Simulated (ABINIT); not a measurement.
Geometry relaxation of Pt (part 1 of 3)

System: Pt (P6₃/mmc, 2 atoms in the cell).
Method: Kohn-Sham DFT of a periodic cell, LDA, JTH PAW LDA v2.0, no spin polarisation (ABINIT 10.8.3).

The structure derives from a Materials Project entry.

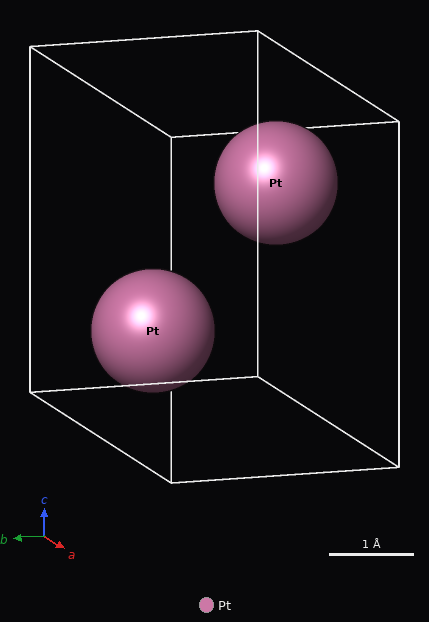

*The starting structure (spheres-only view of the cell of the calculation, seen at an oblique angle). An atom can appear more than once, as a periodic image.*

## Results in brief

```tsv
quantity	value
outcome	converged
space group (tolerance 0.01 Å)	P6₃/mmc (194)
electrons treated	20
free energy	−1479.5467 eV
Fermi energy	9.479 eV
gap on the k-point mesh	none (metallic)
pressure	0.04 GPa
final volume	29.79 Å³
largest force (length of the vector) at the end	under 0.001 eV/Å
final cell	a = 2.719 Å, b = 2.719 Å, c = 4.652 Å, α = 90.00°, β = 90.00°, γ = 120.00°
hardware	1 thread of Arm Neoverse V2, 24 GiB of memory available, shared host
```

Spin–orbit coupling is left out, which matters for Pt.

## The input
```
pp_dirpath "./"
pseudos "Pt.LDA_PW-JTH.xml"

acell 3*1.0
rprim
     5.2169019355     0.0000000000     0.0000000000
    -2.6084509678     4.5179696052     0.0000000000
     0.0000000000     0.0000000000     9.0558208125
ntypat 1
znucl 78
natom 2
typat 1 1
xcart
    -0.0000000001     1.5938710365     1.1980335000
     1.3803328080     0.7969355181     3.5941005000 Angstrom
chkprim 0
chksymtnons 0
tolsym 1.0e-6

ecut 16.0
pawecutdg 32.0
pawovlp -1

kptopt 1
ngkpt 11 11 6
nshiftk 1
shiftk 0.0 0.0 0.0

ixc 7

nband 14
occopt 3
tsmear 0.05 eV

nstep 100
tolvrs 1.0e-9

iomode 3
prtwf 0
prtden 0
prteig 0
prtebands 0

ionmov 2
ntime 60
tolmxf 0.0005
optcell 2
dilatmx 1.08
ecutsm 0.5
```

Launch command:
```bash
abinit run.abi > log 2>&1
```

## Output
```
.Version 10.8.3 of ABINIT
 Symmetries : space group P6_3/m m c (#194); Bravais hP (primitive hexag.)
================================================================================
 Values of the parameters that define the memory need of the present run
     intxc =       0    ionmov =       2      iscf =      17    lmnmax =      18
     lnmax =       6     mgfft =      36  mpssoang =       3    mqgrid =    3001
     natom =       2  nloc_mem =       2    nspden =       1   nspinor =       1
    nsppol =       1      nsym =      24    n1xccc =       1    ntypat =       1
    occopt =       3   xclevel =       1
       mpw =         837          nfft =       20736          nkpt =          64
 PAW method is used; the additional fine FFT grid is defined by:
   mgfftf=        50    nfftf =     45000
================================================================================
================================================================================

--------------------------------------------------------------------------------
------------- Echo of variables that govern the present computation ------------
--------------------------------------------------------------------------------
 -outvars: echo values of preprocessed input variables --------
            acell      1.0000000000E+00  1.0000000000E+00  1.0000000000E+00 Bohr
              amu      1.95080000E+02
          chkprim           0
      chksymtnons           0
          dilatmx      1.08000000E+00
             ecut      1.60000000E+01 Hartree
           ecutsm      5.00000000E-01 Hartree
           ionmov           2
                       outvar_i_n : Printing only first  50 k-points.
              ixc           7
                       outvar_i_n : Printing only first  50 k-points.
         kptrlatt       11    0    0      0   11    0      0    0    6
          kptrlen      5.43349249E+01
            natom           2
            nband          14
            ngfft          24      24      36
          ngfftdg          30      30      50
             nkpt          64
            nstep         100
             nsym          24
            ntime          60
           ntypat           1
                       prtocc : prtvol=0, do not print more k-points.
           occopt           3
          optcell           2
        pawecutdg      3.20000000E+01 Hartree
          pawovlp     -1.0000000000E+00
           prtden           0
        prtebands           0
           prteig           0
            prtwf           0
            rprim      5.2169019355E+00  0.0000000000E+00  0.0000000000E+00
                      -2.6084509678E+00  4.5179696052E+00  0.0000000000E+00
                       0.0000000000E+00  0.0000000000E+00  9.0558208125E+00
          spgroup         194
           tolmxf      5.00000000E-04
           tolsym      1.00000000E-06
           tolvrs      1.00000000E-09
           tsmear      1.83746611E-03 Hartree
            typat      1  1
           useylm           1
                       outvars : Printing only first  50 k-points.
           xangst      4.6821856096E-10  1.5938710361E+00  1.1980335008E+00
                       1.3803328074E+00  7.9693551847E-01  3.5941004992E+00
            xcart      8.8480484728E-10  3.0119797383E+00  2.2639552062E+00
                       2.6084509687E+00  1.5059898699E+00  6.7918656125E+00
             xred      3.3333333368E-01  6.6666666700E-01  2.5000000034E-01
                       6.6666666701E-01  3.3333333367E-01  7.5000000034E-01
            znucl       78.00000

================================================================================

 chkinp: Checking input parameters for consistency.

================================================================================
== DATASET  1 ==================================================================

--- !DatasetInfo
iteration_state: {dtset: 1, }
dimensions: {natom: 2, nkpt: 64, mband: 14, nsppol: 1, nspinor: 1, nspden: 1, mpw: 837, }
cutoff_energies: {ecut:  16.0, pawecutdg:  32.0, }
electrons: {nelect:   2.00000000E+01, charge:   0.00000000E+00, occopt:   3.00000000E+00, tsmear:   1.83746611E-03, }
meta: {optdriver: 0, ionmov: 2, optcell: 2, iscf: 17, paral_kgb: 0, }
...

 Exchange-correlation functional for the present dataset will be:
  LDA: Perdew-Wang 92 LSD fit to Ceperley-Alder data - ixc=7
  J.P.Perdew and Y.Wang, PRB 45, 13244 (1992)

 Real(R)+Recip(G) space primitive vectors, cartesian coordinates (Bohr,Bohr^-1):
 R(1)=  5.2169019  0.0000000  0.0000000  G(1)=  0.1916846  0.1106692  0.0000000
 R(2)= -2.6084510  4.5179696  0.0000000  G(2)=  0.0000000  0.2213384  0.0000000
 R(3)=  0.0000000  0.0000000  9.0558208  G(3)=  0.0000000  0.0000000  0.1104262
 Unit cell volume ucvol=  2.1344393E+02 bohr^3
 Angles (23,13,12)=  9.00000000E+01  9.00000000E+01  1.20000000E+02 degrees

 Coarse grid specifications (used for wave-functions):

 getcut: wavevector=  0.0000  0.0000  0.0000  ngfft=  24  24  36
         ecut(hartree)=     18.662   => boxcut(ratio)=   2.04421

 Fine grid specifications (used for densities):

 getcut: wavevector=  0.0000  0.0000  0.0000  ngfft=  30  30  50
         ecut(hartree)=     37.325   => boxcut(ratio)=   2.00761

--- Pseudopotential description ------------------------------------------------
- pspini: atom type   1  psp file is ./Pt.LDA_PW-JTH.xml
 Pseudopotential format is: paw10
 basis_size (lnmax)=  6 (lmn_size= 18), orbitals=   0   0   1   1   2   2
 Spheres core radius: rc_sph= 2.51621648
 Shapefunction is SIN type: shapef(r)=[sin(pi*r/rshp)/(pi*r/rshp)]**2
 Radius for shape functions =  2.25451594
 Compensation charge density is not taken into account in XC energy/potential

   1.22711567E+03                                ecore*ucvol(ha*bohr**3)
--------------------------------------------------------------------------------

================================================================================

=== [ionmov= 2] Broyden-Fletcher-Goldfarb-Shanno method (forces)
================================================================================

--- Iteration: ( 1/60) Internal Cycle: (1/1)
--------------------------------------------------------------------------------

---SELF-CONSISTENT-FIELD CONVERGENCE--------------------------------------------

--- !BeginCycle
iteration_state: {dtset: 1, itime: 1, icycle: 1, }
solver: {iscf: 17, nstep: 100, nline: 4, wfoptalg: 10, }
tolerances: {tolvrs: 1.00E-09, }
...

     iter   Etot(hartree)      deltaE(h)  residm     nres2
 ETOT  1  -54.202987720657    -5.420E+01 2.485E-01 1.735E+01
 ETOT  2  -54.439869094220    -2.369E-01 4.233E-02 1.033E+01
 ETOT  3  -54.370754426985     6.911E-02 1.040E-02 1.361E+00
 ETOT  4  -54.371899714721    -1.145E-03 5.806E-03 6.626E-01
 ETOT  5  -54.368778400816     3.121E-03 6.990E-03 9.355E-02
 ETOT  6  -54.368894403419    -1.160E-04 2.455E-03 2.452E-02
 ETOT  7  -54.368891264954     3.138E-06 2.020E-03 5.337E-03
 ETOT  8  -54.368895707570    -4.443E-06 9.306E-04 2.288E-04
 ETOT  9  -54.368896580778    -8.732E-07 8.830E-04 4.680E-05
 ETOT 10  -54.368896680446    -9.967E-08 7.529E-04 3.106E-05
 ETOT 11  -54.368896677252     3.194E-09 5.411E-04 2.933E-06
 ETOT 12  -54.368896679653    -2.401E-09 3.774E-04 5.995E-07
 ETOT 13  -54.368896679447     2.052E-10 2.785E-04 3.794E-09
 ETOT 14  -54.368896680220    -7.728E-10 1.896E-04 3.784E-08
 ETOT 15  -54.368896680105     1.153E-10 2.410E-04 1.683E-08
 ETOT 16  -54.368896680038     6.729E-11 1.547E-04 3.429E-10

 At SCF step   16       nres2   =  3.43E-10 < tolvrs=  1.00E-09 =>converged.

 Cartesian components of stress tensor (hartree/bohr^3)
  sigma(1 1)=  5.00851660E-04  sigma(3 2)=  0.00000000E+00
  sigma(2 2)=  5.00851660E-04  sigma(3 1)=  0.00000000E+00
  sigma(3 3)=  5.32395852E-04  sigma(2 1)=  3.03636147E-13

--- !ResultsGS
iteration_state: {dtset: 1, itime: 1, icycle: 1, }
comment   : Summary of ground state results
lattice_vectors:
- [  5.2169019,   0.0000000,   0.0000000, ]
- [ -2.6084510,   4.5179696,   0.0000000, ]
- [  0.0000000,   0.0000000,   9.0558208, ]
lattice_lengths: [   5.21690,    5.21690,    9.05582, ]
lattice_angles: [ 90.000,  90.000, 120.000, ] # degrees, (23, 13, 12)
lattice_volume:   2.1344393E+02
convergence: {deltae:  6.729E-11, res2:  3.429E-10, residm:  1.547E-04, diffor: null, }
etotal    :  -5.43688967E+01
entropy   :   0.00000000E+00
fermie    :   3.10520873E-01
cartesian_stress_tensor: # hartree/bohr^3
- [  5.00851660E-04,   3.03636147E-13,   0.00000000E+00, ]
- [  3.03636147E-13,   5.00851660E-04,   0.00000000E+00, ]
- [  0.00000000E+00,   0.00000000E+00,   5.32395852E-04, ]
pressure_GPa:  -1.5045E+01
xred      :
- [  3.3333E-01,   6.6667E-01,   2.5000E-01, Pt]
- [  6.6667E-01,   3.3333E-01,   7.5000E-01, Pt]
cartesian_forces: # hartree/bohr
- [  7.74208119E-29,   7.44982110E-29,  -0.00000000E+00, ]
- [ -7.74208119E-29,  -7.44982110E-29,  -0.00000000E+00, ]
force_length_stats: {min:   1.07442848E-28, max:   1.07442848E-28, mean:   1.07442848E-28, }
...

 Integrated electronic density in atomic spheres:
 ------------------------------------------------
 Atom  Sphere_radius  Integrated_density
    1        2.51622          8.55851268
    2        2.51622          8.55851268

---OUTPUT-----------------------------------------------------------------------

 Cartesian coordinates (xcart) [bohr]
  8.84804847276052E-10  3.01197973830960E+00  2.26395520620048E+00
  2.60845096865147E+00  1.50598986990960E+00  6.79186561245048E+00
 Reduced coordinates (xred)
  3.33333333676392E-01  6.66666667000798E-01  2.50000000339614E-01
  6.66666667009725E-01  3.33333333667465E-01  7.50000000339614E-01
 Cartesian forces (fcart) [Ha/bohr]; max,rms= 7.74208E-29 6.20322E-29 (free atoms)
  7.74208119046132E-29  7.44982109907908E-29 -0.00000000000000E+00
 -7.74208119046132E-29 -7.44982109907908E-29 -0.00000000000000E+00
 Gradient of E wrt nuclear positions in reduced coordinates (gred)
 -4.03896783473158E-28 -1.34632261157719E-28 -0.00000000000000E+00
  4.03896783473158E-28  1.34632261157719E-28  0.00000000000000E+00
 Scale of Primitive Cell (acell) [bohr]
  1.00000000000000E+00  1.00000000000000E+00  1.00000000000000E+00
 Real space primitive translations (rprimd) [bohr]
  5.21690193550000E+00  0.00000000000000E+00  0.00000000000000E+00
 -2.60845096780000E+00  4.51796960520000E+00  0.00000000000000E+00
  0.00000000000000E+00  0.00000000000000E+00  9.05582081250000E+00
 Unitary Cell Volume (ucvol) [Bohr^3]=  2.13443925031923E+02
 Angles (23,13,12)= [degrees]
  9.00000000000000E+01  9.00000000000000E+01  1.20000000000449E+02
 Lengths [Bohr]
  5.21690193550000E+00  5.21690193552915E+00  9.05582081250000E+00
 Stress tensor in cartesian coordinates (strten) [Ha/bohr^3]
  5.00851660008402E-04  3.03636147269786E-13  0.00000000000000E+00
  3.03636147269786E-13  5.00851659950195E-04  0.00000000000000E+00
  0.00000000000000E+00  0.00000000000000E+00  5.32395851889137E-04
 Total energy (etotal) [Ha]= -5.43688966800375E+01

--- Iteration: ( 2/60) Internal Cycle: (1/1)
--------------------------------------------------------------------------------

---SELF-CONSISTENT-FIELD CONVERGENCE--------------------------------------------

--- !BeginCycle
iteration_state: {dtset: 1, itime: 2, icycle: 1, }
solver: {iscf: 17, nstep: 100, nline: 4, wfoptalg: 10, }
tolerances: {tolvrs: 1.00E-09, }
...

     iter   Etot(hartree)      deltaE(h)  residm     nres2
 ETOT  1  -54.369009637970    -5.437E+01 3.539E-01 1.129E+00
 ETOT  2  -54.372298352509    -3.289E-03 1.690E-02 4.402E-02
 ETOT  3  -54.372061293314     2.371E-04 3.998E-03 4.063E-03
 ETOT  4  -54.372079056193    -1.776E-05 7.817E-03 1.228E-03
 ETOT  5  -54.372079547427    -4.912E-07 1.064E-04 4.276E-04
 ETOT  6  -54.372077627507     1.920E-06 3.112E-03 2.106E-05
 ETOT  7  -54.372077829123    -2.016E-07 5.201E-05 3.308E-06
 ETOT  8  -54.372077836043    -6.920E-09 9.653E-05 1.754E-07
 ETOT  9  -54.372077839611    -3.568E-09 2.130E-05 2.597E-08
 ETOT 10  -54.372077839768    -1.570E-10 2.310E-05 1.805E-09
 ETOT 11  -54.372077839814    -4.620E-11 7.789E-06 6.481E-10

 At SCF step   11       nres2   =  6.48E-10 < tolvrs=  1.00E-09 =>converged.

 Cartesian components of stress tensor (hartree/bohr^3)
  sigma(1 1)=  8.99971127E-05  sigma(3 2)=  0.00000000E+00
  sigma(2 2)=  8.99971126E-05  sigma(3 1)=  0.00000000E+00
  sigma(3 3)=  1.86874413E-04  sigma(2 1)=  3.28057614E-13

--- !ResultsGS
iteration_state: {dtset: 1, itime: 2, icycle: 1, }
comment   : Summary of ground state results
lattice_vectors:
- [  5.1385151,   0.0000000,   0.0000000, ]
- [ -2.5692576,   4.4500846,   0.0000000, ]
- [  0.0000000,   0.0000000,   8.9111824, ]
lattice_lengths: [   5.13852,    5.13852,    8.91118, ]
lattice_angles: [ 90.000,  90.000, 120.000, ] # degrees, (23, 13, 12)
lattice_volume:   2.0377047E+02
convergence: {deltae: -4.620E-11, res2:  6.481E-10, residm:  7.789E-06, diffor: null, }
etotal    :  -5.43720778E+01
entropy   :   0.00000000E+00
fermie    :   3.39377512E-01
cartesian_stress_tensor: # hartree/bohr^3
- [  8.99971127E-05,   3.28057614E-13,   0.00000000E+00, ]
- [  3.28057614E-13,   8.99971126E-05,   0.00000000E+00, ]
- [  0.00000000E+00,   0.00000000E+00,   1.86874413E-04, ]
pressure_GPa:  -3.5979E+00
xred      :
- [  3.3333E-01,   6.6667E-01,   2.5000E-01, Pt]
- [  6.6667E-01,   3.3333E-01,   7.5000E-01, Pt]
cartesian_forces: # hartree/bohr
- [ -0.00000000E+00,  -3.02538654E-29,  -0.00000000E+00, ]
- [ -0.00000000E+00,   3.02538654E-29,  -0.00000000E+00, ]
force_length_stats: {min:   3.02538654E-29, max:   3.02538654E-29, mean:   3.02538654E-29, }
...

 Integrated electronic density in atomic spheres:
 ------------------------------------------------
 Atom  Sphere_radius  Integrated_density
    1        2.51622          8.63007689
    2        2.51622          8.63007689

---OUTPUT-----------------------------------------------------------------------

 Cartesian coordinates (xcart) [bohr]
  8.71510683525716E-10  2.96672308675691E+00  2.22779559538116E+00
  2.56925755872276E+00  1.48336154412191E+00  6.68338678009077E+00
 Reduced coordinates (xred)
  3.33333333676392E-01  6.66666667000798E-01  2.50000000339614E-01
  6.66666667009725E-01  3.33333333667465E-01  7.50000000339614E-01
 Cartesian forces (fcart) [Ha/bohr]; max,rms= 3.02539E-29 1.74671E-29 (free atoms)
 -0.00000000000000E+00 -3.02538653565116E-29 -0.00000000000000E+00
 -0.00000000000000E+00  3.02538653565116E-29 -0.00000000000000E+00
 Gradient of E wrt nuclear positions in reduced coordinates (gred)
  0.00000000000000E+00  1.34632261157719E-28  0.00000000000000E+00
 -0.00000000000000E+00 -1.34632261157719E-28 -0.00000000000000E+00
 Scale of Primitive Cell (acell) [bohr]
  5.13851511566967E+00  5.13851511569838E+00  8.91118236941921E+00
 Real space primitive translations (rprimd) [bohr]
  5.13851511566967E+00  0.00000000000000E+00  0.00000000000000E+00
 -2.56925755788408E+00  4.45008462790499E+00  0.00000000000000E+00
  0.00000000000000E+00  0.00000000000000E+00  8.91118236941921E+00
 Unitary Cell Volume (ucvol) [Bohr^3]=  2.03770466734215E+02
 Angles (23,13,12)= [degrees]
  9.00000000000000E+01  9.00000000000000E+01  1.20000000000449E+02
 Lengths [Bohr]
  5.13851511566967E+00  5.13851511569838E+00  8.91118236941921E+00
 Stress tensor in cartesian coordinates (strten) [Ha/bohr^3]
  8.99971126718559E-05  3.28057614241702E-13  0.00000000000000E+00
  3.28057614241702E-13  8.99971126089721E-05  0.00000000000000E+00
  0.00000000000000E+00  0.00000000000000E+00  1.86874412743520E-04
 Total energy (etotal) [Ha]= -5.43720778398145E+01

 Difference of energy with previous step (new-old):
           Absolute (Ha)=-3.18116E-03
           Relative     =-5.85089E-05

--- Iteration: ( 3/60) Internal Cycle: (1/1)
--------------------------------------------------------------------------------

---SELF-CONSISTENT-FIELD CONVERGENCE--------------------------------------------

--- !BeginCycle
iteration_state: {dtset: 1, itime: 3, icycle: 1, }
solver: {iscf: 17, nstep: 100, nline: 4, wfoptalg: 10, }
tolerances: {tolvrs: 1.00E-09, }
...

     iter   Etot(hartree)      deltaE(h)  residm     nres2
 ETOT  1  -54.371986050181    -5.437E+01 7.019E-02 1.217E-01
 ETOT  2  -54.372306355373    -3.203E-04 3.596E-03 5.385E-03
 ETOT  3  -54.372276326834     3.003E-05 7.512E-05 3.900E-04
 ETOT  4  -54.372278793254    -2.466E-06 2.497E-03 1.239E-04
 ETOT  5  -54.372278770203     2.305E-08 1.271E-04 3.947E-05
 ETOT  6  -54.372278607343     1.629E-07 1.095E-03 2.078E-06
 ETOT  7  -54.372278626657    -1.931E-08 5.979E-05 2.112E-07
 ETOT  8  -54.372278627028    -3.705E-10 6.086E-04 1.017E-08
 ETOT  9  -54.372278627528    -5.002E-10 3.189E-05 1.076E-08
 ETOT 10  -54.372278627550    -2.160E-11 3.456E-04 1.584E-10

 At SCF step   10       nres2   =  1.58E-10 < tolvrs=  1.00E-09 =>converged.
```
